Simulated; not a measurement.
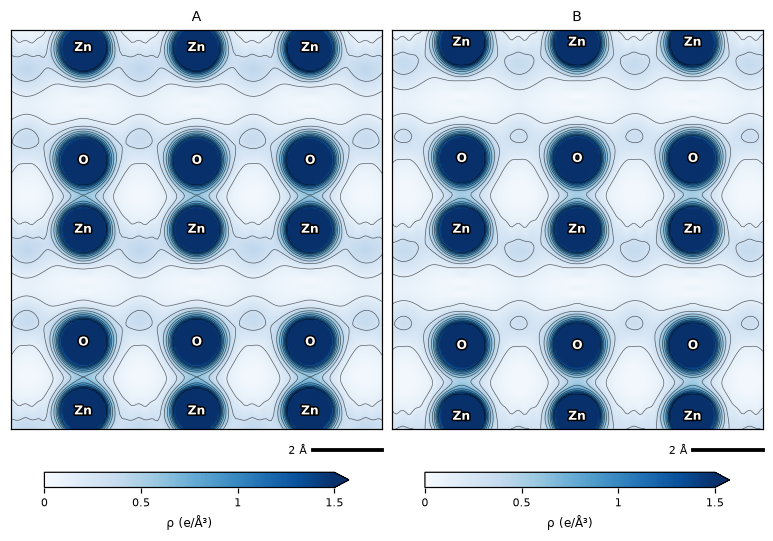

ZnO. The valence electron density of two cells that differ in size and shape, on the (010) plane of each (indices in the axes of the calculation cell), at one length scale and on one colour scale: B has 12.7 Å³ an atom and A 11.9.

Computed with Kohn-Sham DFT of a periodic cell, BLYP, built-in PAW.

The density is the valence pseudo-density of a PAW calculation; it isn't the true density close to the nuclei.

Question: What does the compression do to the bonding and the properties?

Answer: From the larger cell to the smaller, Zn–O goes from 2.03 to 1.97 Å, and the density at its midpoint from 0.52 to 0.6 e/Å³; the pressure goes from 0.0 to 9 GPa; the Kohn–Sham gap goes from 0.82 eV to 0.96 eV.

Of two timed runs behind this (inputs of 4 atoms), the shorter took 20 s of wall time and the longer 66 s, on 2 threads of Intel Xeon at 2.5 GHz (Skylake/Cascade Lake). The hosts were shared with other jobs. The program was a development build.
